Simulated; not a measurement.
# Run report: TiSi, elastic-constant calculation (part 1 of 2)

TiSi (Cmmm, 8 atoms in the cell), computed with DFT PBEsol, scalar-relativistic, plane waves, PAW, no spin polarisation.

The structure derives from an entry of the Crystallography Open Database. It belongs to a series of runs on one base structure; here: elastic constants, atoms relaxed. Figures and captions count atoms from 1; the log counts them from 0 in places.

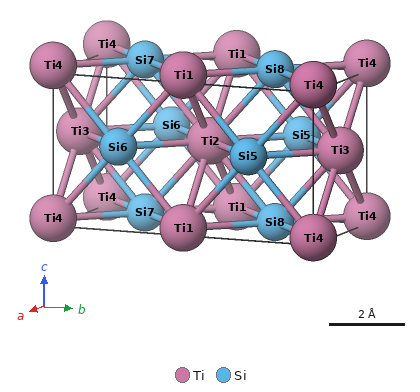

The input geometry (ball-and-stick view of the cell of the calculation, seen slightly off an axis; atoms are numbered from 1 in the order of the input).

Input
```yaml
crystal:
  lattice:
    - [3.6093578088, 0.0, 0.0]
    - [0.0, 7.5700090721, 0.0]
    - [0.0, 0.0, 4.1461233464]
  atoms:
    - { symbol: Ti, position: [0.0, 0.5, 0.05075] }
    - { symbol: Ti, position: [0.5, 0.5, 0.55075] }
    - { symbol: Ti, position: [0.5, 0.0, 0.55075] }
    - { symbol: Ti, position: [0.0, 0.0, 0.05075] }
    - { symbol: Si, position: [0.0, 0.75, 0.55075] }
    - { symbol: Si, position: [0.0, 0.25, 0.55075] }
    - { symbol: Si, position: [0.5, 0.25, 0.05075] }
    - { symbol: Si, position: [0.5, 0.75, 0.05075] }
basis:
  ecutwfc: 420
kpoints:
  mp_grid: { grid: [10, 6, 10] }
hamiltonian:
  xc: pbesol
scf:
  occupations: { method: fermi_dirac, width: 0.15 }
output:
  forces: true
  stress: true
  eigenvalues: true
elastic:
  mode: relaxed_ion
  amplitude: 0.005
  stencil: two_point
```

Run on 4 threads of Arm Neoverse V2, 24 GiB of memory available, shared host.

Launched with:
```bash
dft run input.yaml --threads 4 --pin off --max-ram 12288MiB --backend cpu --events-out ev --progress --plain --runs-dir out
```

Output
```
band count auto-derived: 43 (N_el = 64.0; filled up to band 32; 40 by the electrons, moments and atoms)
Engine: dft, aarch64-unknown-linux-gnu
Pseudopotentials: kind: paw
Pseudopotential: Ti, paw, valence charge 12, recommended cutoff 420 eV (normal), Ti.paw
Pseudopotential: Si, paw, valence charge 4, recommended cutoff 420 eV (normal), Si.paw
Functional definition: PBEsol
  exchange = pbesol_x
  correlation = pbesol_c
Crystal: 8 atoms, lattice volume = 113.284 Å³
Basis set: ecut = 420 eV, 2189 PW (Γ), exchange–correlation on 50×108×60 points (8 copies of the dense FFT grid, shifted against one another)
Bands: 43, of which v1, the nominal top of the filled ones, is band 32 counted from 1 (31 counted from 0)
Symmetry: 32 space group operations
Space group: Cmmm (ITA 65), of the structure as read, at distance tolerance 4.8e-5 Å
k-points: 144 of 600
Non-local potential: Ti, projectors of the file, l = 0: 3, l = 1: 2, l = 2: 3, l = 3: 1
Non-local potential: Si, projectors of the file, l = 0: 2, l = 1: 2, l = 2: 2
PAW form: soft (Blöchl's): semilocal exchange-correlation on the pseudo side does not see the compensation charge
PAW frozen core: Ti, regenerated for the run's functional, and the local potential with it (the file was generated under x = pbe(κ = 0.804, μ = 0.2195149727645171), c = pbe(β = 0.06672455060314922))
PAW frozen core: Si, regenerated for the run's functional, and the local potential with it (the file was generated under x = pbe(κ = 0.804, μ = 0.2195149727645171), c = pbe(β = 0.06672455060314922))
PAW one-centre angular grid: Ti, 590 points (default); XC on 64 Gauss nodes
PAW one-centre angular grid: Si, 110 points (default); XC on 64 Gauss nodes
Initial density: superposition of atomic densities (neutral atoms: chi_scale 0, normalization atom), corrected by the library's trained network
Initial wavefunctions: pseudopotential atomic-orbital guess
Functional: x = pbesol(κ = 0.804, μ = 0.12345679012345678), c = pbesol(β = 0.046)
SCF iter   1: F=—  HF=-12386.716384 eV  |F-HF|=—  |Δ(HF+E_count)|=         —  Δρ=6.09e-3  dr2=2.70e-2  ethr=1.77e-3  ⟨swp⟩=6.1  Hψ=26126  notcnv=0
preconditioner: auto → Kerker (q_TF=auto, 2.481 Å⁻¹)  [metal: Δε(μ)=0.016 eV  Ē_g=5.681 eV  σ=0.150 eV  W_gap=0.03  n_scr=36 (ndim 8)  ℏωp=19.7 eV  f_vac=0.000  D(μ)=4.68/eV (n_scr^D=38)]
SCF iter   2: F=—  HF=-12386.708866 eV  |F-HF|=—  |Δ(HF+E_count)|=   7.52e-3  Δρ=2.76e-3  dr2=5.56e-3  ethr=4.21e-5  ⟨swp⟩=2.9  Hψ=11939  notcnv=0
SCF iter   3: F=—  HF=-12386.707514 eV  |F-HF|=—  |Δ(HF+E_count)|=   1.35e-3  Δρ=6.85e-4  dr2=5.55e-4  ethr=8.68e-6  ⟨swp⟩=3.0  Hψ=11610  notcnv=0
SCF iter   4: F=—  HF=-12386.707389 eV  |F-HF|=—  |Δ(HF+E_count)|=   1.25e-4  Δρ=7.38e-5  dr2=4.70e-6  ethr=8.67e-7  ⟨swp⟩=2.0  Hψ=8108  notcnv=0
SCF iter   5: F=—  HF=-12386.707390 eV  |F-HF|=—  |Δ(HF+E_count)|=   1.18e-6  Δρ=1.46e-5  dr2=1.42e-7  ethr=7.34e-9  ⟨swp⟩=3.0  Hψ=13075  notcnv=0
SCF iter   6: F=—  HF=-12386.707390 eV  |F-HF|=—  |Δ(HF+E_count)|=   2.87e-8  Δρ=2.83e-6  dr2=8.29e-9  ethr=2.23e-10  ⟨swp⟩=2.1  Hψ=8633  notcnv=0
SCF iter   7: F=—  HF=-12386.707390 eV  |F-HF|=—  |Δ(HF+E_count)|=   1.50e-9  Δρ=5.68e-7  dr2=3.26e-10  ethr=1.30e-11  ⟨swp⟩=2.2  Hψ=8197  notcnv=0
SCF iter   8: F=—  HF=-12386.707390 eV  |F-HF|=—  |Δ(HF+E_count)|=  4.73e-11  Δρ=8.79e-8  dr2=6.90e-12  ethr=5.09e-13 (applied; sched 1.00e-12)  ⟨swp⟩=2.0  Hψ=7940  notcnv=0
SCF iter   9: F=—  HF=-12386.707390 eV  |F-HF|=—  |Δ(HF+E_count)|=  1.82e-12  Δρ=2.05e-8  dr2=3.51e-13  ethr=1.08e-14 (applied; sched 1.00e-12)  ⟨swp⟩=2.5  Hψ=10101  notcnv=0
SCF iter  10: F=-12386.707390 eV  HF=-12386.707390 eV  |F-HF|=0.00e0  |Δ(HF+E_count)|=  1.82e-12  Δρ=2.71e-9  dr2=4.95e-15  ethr=1.00e-12  ⟨swp⟩=4.1  Hψ=17305  notcnv=0
SCF 1 converged in 10 iterations: F = -12386.707390 eV  dr2 = 4.95e-15
  greatest PAW one-centre occupation: 0.999 electrons in one spin orbital (limit 2), on the Ti atom at site 3 (counted from 0), in its partial waves of l = 0
Crystal: 8 atoms, lattice volume = 112.718 Å³
Basis set: ecut = 420 eV, 2165 PW (Γ), exchange–correlation on 50×108×60 points (8 copies of the dense FFT grid, shifted against one another)
Initial density: handed on by an earlier stage of this run
Initial wavefunctions: those handed on with the density
iter 1 solved again at ethr=3.77e-7 eV; its pass at ethr=3.10e-3 eV (dr2=2.41e-4 eV) is discarded
SCF iter   1: F=—  HF=-12386.705472 eV  |F-HF|=—  |Δ(HF+E_count)|=         —  Δρ=4.03e-4  dr2=2.27e-4  ethr=3.77e-7  ⟨swp⟩=2.1  Hψ=27143  notcnv=0
preconditioner: auto → Kerker (q_TF=auto, 2.483 Å⁻¹)  [metal: Δε(μ)=0.012 eV  Ē_g=5.677 eV  σ=0.150 eV  W_gap=0.02  n_scr=36 (ndim 8)  ℏωp=19.8 eV  f_vac=0.000  D(μ)=4.68/eV (n_scr^D=38)]
SCF iter   2: F=—  HF=-12386.705443 eV  |F-HF|=—  |Δ(HF+E_count)|=   2.82e-5  Δρ=2.37e-4  dr2=8.72e-5  ethr=3.54e-7  ⟨swp⟩=1.0  Hψ=6197  notcnv=0
SCF iter   3: F=—  HF=-12386.705441 eV  |F-HF|=—  |Δ(HF+E_count)|=   2.47e-6  Δρ=2.59e-5  dr2=1.06e-6  ethr=1.36e-7  ⟨swp⟩=2.0  Hψ=8366  notcnv=0
SCF iter   4: F=—  HF=-12386.705436 eV  |F-HF|=—  |Δ(HF+E_count)|=   5.28e-6  Δρ=7.54e-6  dr2=6.09e-8  ethr=1.65e-9  ⟨swp⟩=2.0  Hψ=8757  notcnv=0
SCF iter   5: F=—  HF=-12386.705436 eV  |F-HF|=—  |Δ(HF+E_count)|=   6.79e-9  Δρ=2.42e-6  dr2=7.53e-9  ethr=9.52e-11  ⟨swp⟩=2.0  Hψ=8455  notcnv=0
SCF iter   6: F=—  HF=-12386.705436 eV  |F-HF|=—  |Δ(HF+E_count)|=   1.36e-9  Δρ=5.03e-7  dr2=2.86e-10  ethr=1.18e-11  ⟨swp⟩=2.7  Hψ=11649  notcnv=0
SCF iter   7: F=—  HF=-12386.705436 eV  |F-HF|=—  |Δ(HF+E_count)|=  7.28e-11  Δρ=1.30e-7  dr2=1.80e-11  ethr=4.48e-13 (applied; sched 1.00e-12)  ⟨swp⟩=2.2  Hψ=9084  notcnv=0
SCF iter   8: F=—  HF=-12386.705436 eV  |F-HF|=—  |Δ(HF+E_count)|=  3.64e-12  Δρ=1.77e-8  dr2=2.67e-13  ethr=2.81e-14 (applied; sched 1.00e-12)  ⟨swp⟩=2.5  Hψ=11279  notcnv=0
SCF iter   9: F=-12386.705436 eV  HF=-12386.705436 eV  |F-HF|=0.00e0  |Δ(HF+E_count)|=    0.00e0  Δρ=2.30e-9  dr2=3.65e-15  ethr=1.00e-12  ⟨swp⟩=4.0  Hψ=17741  notcnv=0
SCF 2 converged in 9 iterations: F = -12386.705436 eV  dr2 = 3.65e-15
Crystal: 8 atoms, lattice volume = 113.850 Å³
iter 1 solved again at ethr=5.96e-10 eV; its pass at ethr=3.10e-3 eV (dr2=3.81e-7 eV) is discarded
SCF iter   1: F=—  HF=-12386.705476 eV  |F-HF|=—  |Δ(HF+E_count)|=         —  Δρ=1.03e-4  dr2=4.00e-7  ethr=5.96e-10  ⟨swp⟩=2.3  Hψ=26191  notcnv=0
preconditioner: auto → Kerker (q_TF=auto, 2.479 Å⁻¹)  [metal: Δε(μ)=0.009 eV  Ē_g=5.630 eV  σ=0.150 eV  W_gap=0.02  n_scr=36 (ndim 8)  ℏωp=19.7 eV  f_vac=0.000  D(μ)=4.76/eV (n_scr^D=38)]
SCF iter   2: F=—  HF=-12386.705497 eV  |F-HF|=—  |Δ(HF+E_count)|=   2.03e-5  Δρ=5.22e-5  dr2=1.22e-7  ethr=5.96e-10  ⟨swp⟩=1.0  Hψ=6214  notcnv=0
SCF iter   3: F=—  HF=-12386.705496 eV  |F-HF|=—  |Δ(HF+E_count)|=   2.67e-7  Δρ=1.87e-6  dr2=1.81e-9  ethr=1.90e-10  ⟨swp⟩=1.0  Hψ=6211  notcnv=0
SCF iter   4: F=—  HF=-12386.705496 eV  |F-HF|=—  |Δ(HF+E_count)|=  7.33e-10  Δρ=5.64e-7  dr2=1.76e-10  ethr=2.82e-12  ⟨swp⟩=2.1  Hψ=8212  notcnv=0
SCF iter   5: F=—  HF=-12386.705496 eV  |F-HF|=—  |Δ(HF+E_count)|=  6.91e-11  Δρ=1.01e-7  dr2=7.66e-12  ethr=2.76e-13 (applied; sched 1.00e-12)  ⟨swp⟩=2.7  Hψ=12140  notcnv=0
SCF iter   6: F=—  HF=-12386.705496 eV  |F-HF|=—  |Δ(HF+E_count)|=  1.82e-12  Δρ=2.90e-8  dr2=6.27e-13  ethr=1.20e-14 (applied; sched 1.00e-12)  ⟨swp⟩=2.6  Hψ=10614  notcnv=0
SCF iter   7: F=-12386.705496 eV  HF=-12386.705496 eV  |F-HF|=0.00e0  |Δ(HF+E_count)|=  3.64e-12  Δρ=4.86e-9  dr2=2.38e-14  ethr=1.00e-12  ⟨swp⟩=4.0  Hψ=17326  notcnv=0
SCF 3 converged in 7 iterations: F = -12386.705496 eV  dr2 = 2.38e-14
Basis set: ecut = 420 eV, 2181 PW (Γ), exchange–correlation on 50×108×60 points (8 copies of the dense FFT grid, shifted against one another)
iter 1 solved again at ethr=9.34e-8 eV; its pass at ethr=3.10e-3 eV (dr2=5.98e-5 eV) is discarded
SCF iter   1: F=—  HF=-12386.705009 eV  |F-HF|=—  |Δ(HF+E_count)|=         —  Δρ=3.63e-4  dr2=1.08e-4  ethr=9.34e-8  ⟨swp⟩=2.8  Hψ=27491  notcnv=0
preconditioner: auto → Kerker (q_TF=auto, 2.483 Å⁻¹)  [metal: Δε(μ)=0.018 eV  Ē_g=5.670 eV  σ=0.150 eV  W_gap=0.03  n_scr=36 (ndim 8)  ℏωp=19.8 eV  f_vac=0.000  D(μ)=4.71/eV (n_scr^D=38)]
SCF iter   2: F=—  HF=-12386.704990 eV  |F-HF|=—  |Δ(HF+E_count)|=   1.85e-5  Δρ=2.01e-4  dr2=3.05e-5  ethr=9.34e-8  ⟨swp⟩=2.1  Hψ=7284  notcnv=0
SCF iter   3: F=—  HF=-12386.705009 eV  |F-HF|=—  |Δ(HF+E_count)|=   1.91e-5  Δρ=3.45e-5  dr2=1.15e-6  ethr=4.77e-8  ⟨swp⟩=2.6  Hψ=8377  notcnv=0
SCF iter   4: F=—  HF=-12386.705007 eV  |F-HF|=—  |Δ(HF+E_count)|=   2.08e-6  Δρ=7.03e-6  dr2=5.12e-8  ethr=1.80e-9  ⟨swp⟩=2.2  Hψ=9271  notcnv=0
SCF iter   5: F=—  HF=-12386.705007 eV  |F-HF|=—  |Δ(HF+E_count)|=   1.32e-8  Δρ=1.98e-6  dr2=4.15e-9  ethr=8.00e-11  ⟨swp⟩=2.1  Hψ=9255  notcnv=0
SCF iter   6: F=—  HF=-12386.705007 eV  |F-HF|=—  |Δ(HF+E_count)|=  6.28e-10  Δρ=3.25e-7  dr2=1.38e-10  ethr=6.49e-12  ⟨swp⟩=2.3  Hψ=9056  notcnv=0
SCF iter   7: F=—  HF=-12386.705007 eV  |F-HF|=—  |Δ(HF+E_count)|=  2.91e-11  Δρ=8.19e-8  dr2=7.10e-12  ethr=2.15e-13 (applied; sched 1.00e-12)  ⟨swp⟩=2.1  Hψ=8410  notcnv=0
SCF iter   8: F=—  HF=-12386.705007 eV  |F-HF|=—  |Δ(HF+E_count)|=  1.82e-12  Δρ=9.25e-9  dr2=1.05e-13  ethr=1.11e-14 (applied; sched 1.00e-12)  ⟨swp⟩=2.1  Hψ=8920  notcnv=0
SCF iter   9: F=-12386.705007 eV  HF=-12386.705007 eV  |F-HF|=3.64e-12  |Δ(HF+E_count)|=  1.82e-12  Δρ=2.03e-9  dr2=3.65e-15  ethr=1.00e-12  ⟨swp⟩=3.4  Hψ=16508  notcnv=0
SCF 4 converged in 9 iterations: F = -12386.705007 eV  dr2 = 3.65e-15
Basis set: ecut = 420 eV, 2193 PW (Γ), exchange–correlation on 50×108×60 points (8 copies of the dense FFT grid, shifted against one another)
iter 1 solved again at ethr=6.16e-10 eV; its pass at ethr=3.10e-3 eV (dr2=3.94e-7 eV) is discarded
SCF iter   1: F=—  HF=-12386.705052 eV  |F-HF|=—  |Δ(HF+E_count)|=         —  Δρ=8.80e-5  dr2=3.94e-7  ethr=6.16e-10  ⟨swp⟩=2.4  Hψ=26080  notcnv=0
preconditioner: auto → Kerker (q_TF=auto, 2.479 Å⁻¹)  [metal: Δε(μ)=0.019 eV  Ē_g=5.638 eV  σ=0.150 eV  W_gap=0.03  n_scr=38 (ndim 8)  ℏωp=19.7 eV  f_vac=0.000  D(μ)=4.73/eV (n_scr^D=38)]
SCF iter   2: F=—  HF=-12386.705065 eV  |F-HF|=—  |Δ(HF+E_count)|=   1.31e-5  Δρ=4.47e-5  dr2=1.27e-7  ethr=6.15e-10  ⟨swp⟩=1.9  Hψ=8138  notcnv=0
SCF iter   3: F=—  HF=-12386.705064 eV  |F-HF|=—  |Δ(HF+E_count)|=   3.97e-7  Δρ=1.64e-6  dr2=2.01e-9  ethr=1.99e-10  ⟨swp⟩=2.4  Hψ=8172  notcnv=0
SCF iter   4: F=—  HF=-12386.705064 eV  |F-HF|=—  |Δ(HF+E_count)|=  8.28e-10  Δρ=5.94e-7  dr2=1.58e-10  ethr=3.14e-12  ⟨swp⟩=2.0  Hψ=8297  notcnv=0
SCF iter   5: F=—  HF=-12386.705064 eV  |F-HF|=—  |Δ(HF+E_count)|=  8.73e-11  Δρ=7.86e-8  dr2=5.14e-12  ethr=2.48e-13 (applied; sched 1.00e-12)  ⟨swp⟩=2.0  Hψ=8623  notcnv=0
SCF iter   6: F=—  HF=-12386.705064 eV  |F-HF|=—  |Δ(HF+E_count)|=  3.64e-12  Δρ=2.45e-8  dr2=4.62e-13  ethr=8.03e-15 (applied; sched 1.00e-12)  ⟨swp⟩=2.1  Hψ=10777  notcnv=0
SCF iter   7: F=-12386.705064 eV  HF=-12386.705064 eV  |F-HF|=7.28e-12  |Δ(HF+E_count)|=  7.28e-12  Δρ=4.23e-9  dr2=1.53e-14  ethr=1.00e-12  ⟨swp⟩=4.0  Hψ=17057  notcnv=0
SCF 5 converged in 7 iterations: F = -12386.705064 eV  dr2 = 1.53e-14
Basis set: ecut = 420 eV, 2177 PW (Γ), exchange–correlation on 50×108×60 points (8 copies of the dense FFT grid, shifted against one another)
iter 1 solved again at ethr=1.14e-6 eV; its pass at ethr=3.10e-3 eV (dr2=7.30e-4 eV) is discarded
SCF iter   1: F=—  HF=-12386.706146 eV  |F-HF|=—  |Δ(HF+E_count)|=         —  Δρ=6.63e-4  dr2=7.25e-4  ethr=1.14e-6  ⟨swp⟩=2.4  Hψ=26601  notcnv=0
preconditioner: auto → Kerker (q_TF=auto, 2.483 Å⁻¹)  [metal: Δε(μ)=0.010 eV  Ē_g=5.676 eV  σ=0.150 eV  W_gap=0.02  n_scr=36 (ndim 8)  ℏωp=19.8 eV  f_vac=0.000  D(μ)=4.68/eV (n_scr^D=38)]
SCF iter   2: F=—  HF=-12386.706047 eV  |F-HF|=—  |Δ(HF+E_count)|=   9.85e-5  Δρ=3.62e-4  dr2=2.15e-4  ethr=1.13e-6  ⟨swp⟩=1.3  Hψ=6266  notcnv=0
SCF iter   3: F=—  HF=-12386.705994 eV  |F-HF|=—  |Δ(HF+E_count)|=   5.31e-5  Δρ=6.19e-5  dr2=7.44e-6  ethr=3.36e-7  ⟨swp⟩=2.1  Hψ=7967  notcnv=0
SCF iter   4: F=—  HF=-12386.706000 eV  |F-HF|=—  |Δ(HF+E_count)|=   5.85e-6  Δρ=1.98e-5  dr2=4.05e-7  ethr=1.16e-8  ⟨swp⟩=2.0  Hψ=8386  notcnv=0
SCF iter   5: F=—  HF=-12386.706002 eV  |F-HF|=—  |Δ(HF+E_count)|=   1.73e-6  Δρ=3.24e-6  dr2=9.19e-9  ethr=6.32e-10  ⟨swp⟩=2.3  Hψ=9592  notcnv=0
SCF iter   6: F=—  HF=-12386.706002 eV  |F-HF|=—  |Δ(HF+E_count)|=   2.17e-9  Δρ=7.48e-7  dr2=7.62e-10  ethr=1.44e-11  ⟨swp⟩=2.7  Hψ=11140  notcnv=0
SCF iter   7: F=—  HF=-12386.706002 eV  |F-HF|=—  |Δ(HF+E_count)|=  1.91e-10  Δρ=1.02e-7  dr2=1.12e-11  ethr=1.19e-12  ⟨swp⟩=2.0  Hψ=7957  notcnv=0
SCF iter   8: F=—  HF=-12386.706002 eV  |F-HF|=—  |Δ(HF+E_count)|=  1.82e-12  Δρ=2.07e-8  dr2=3.71e-13  ethr=1.75e-14 (applied; sched 1.00e-12)  ⟨swp⟩=2.1  Hψ=9236  notcnv=0
SCF iter   9: F=-12386.706002 eV  HF=-12386.706002 eV  |F-HF|=5.46e-12  |Δ(HF+E_count)|=  3.64e-12  Δρ=3.60e-9  dr2=1.12e-14  ethr=1.00e-12  ⟨swp⟩=4.0  Hψ=18101  notcnv=0
SCF 6 converged in 9 iterations: F = -12386.706002 eV  dr2 = 1.12e-14
Basis set: ecut = 420 eV, 2205 PW (Γ), exchange–correlation on 50×108×60 points (8 copies of the dense FFT grid, shifted against one another)
iter 1 solved again at ethr=5.33e-10 eV; its pass at ethr=3.10e-3 eV (dr2=3.41e-7 eV) is discarded
SCF iter   1: F=—  HF=-12386.706022 eV  |F-HF|=—  |Δ(HF+E_count)|=         —  Δρ=1.02e-4  dr2=3.06e-7  ethr=5.33e-10  ⟨swp⟩=2.2  Hψ=26204  notcnv=0
preconditioner: auto → Kerker (q_TF=auto, 2.479 Å⁻¹)  [metal: Δε(μ)=0.003 eV  Ē_g=5.633 eV  σ=0.150 eV  W_gap=0.00  n_scr=36 (ndim 8)  ℏωp=19.7 eV  f_vac=0.000  D(μ)=4.76/eV (n_scr^D=38)]
SCF iter   2: F=—  HF=-12386.706046 eV  |F-HF|=—  |Δ(HF+E_count)|=   2.39e-5  Δρ=5.18e-5  dr2=8.71e-8  ethr=4.78e-10  ⟨swp⟩=1.9  Hψ=8115  notcnv=0
SCF iter   3: F=—  HF=-12386.706045 eV  |F-HF|=—  |Δ(HF+E_count)|=   8.43e-7  Δρ=9.57e-7  dr2=8.99e-10  ethr=1.36e-10  ⟨swp⟩=1.0  Hψ=6192  notcnv=0
SCF iter   4: F=—  HF=-12386.706045 eV  |F-HF|=—  |Δ(HF+E_count)|=  2.69e-10  Δρ=3.66e-7  dr2=1.18e-10  ethr=1.40e-12  ⟨swp⟩=2.0  Hψ=7658  notcnv=0
SCF iter   5: F=—  HF=-12386.706045 eV  |F-HF|=—  |Δ(HF+E_count)|=  4.73e-11  Δρ=6.18e-8  dr2=3.09e-12  ethr=1.85e-13 (applied; sched 1.00e-12)  ⟨swp⟩=2.0  Hψ=8341  notcnv=0
SCF iter   6: F=—  HF=-12386.706045 eV  |F-HF|=—  |Δ(HF+E_count)|=    0.00e0  Δρ=2.20e-8  dr2=3.98e-13  ethr=4.82e-15 (applied; sched 1.00e-12)  ⟨swp⟩=2.0  Hψ=11246  notcnv=0
SCF iter   7: F=-12386.706045 eV  HF=-12386.706045 eV  |F-HF|=3.64e-12  |Δ(HF+E_count)|=  1.82e-12  Δρ=1.03e-8  dr2=8.10e-14  ethr=1.00e-12  ⟨swp⟩=3.8  Hψ=16797  notcnv=0
SCF 7 converged in 7 iterations: F = -12386.706045 eV  dr2 = 8.10e-14
Crystal: 8 atoms, lattice volume = 113.283 Å³
Symmetry: 16 space group operations
k-points: 192 of 600
iter 1 solved again at ethr=3.05e-7 eV; its pass at ethr=3.10e-3 eV (dr2=1.95e-4 eV) is discarded
```

The PBEsol elastic-constant run behind this (8 atoms in its input) took 2.5 min (wall time) on 4 threads of Arm Neoverse V2. The machine was shared with other jobs. The program was a development build.
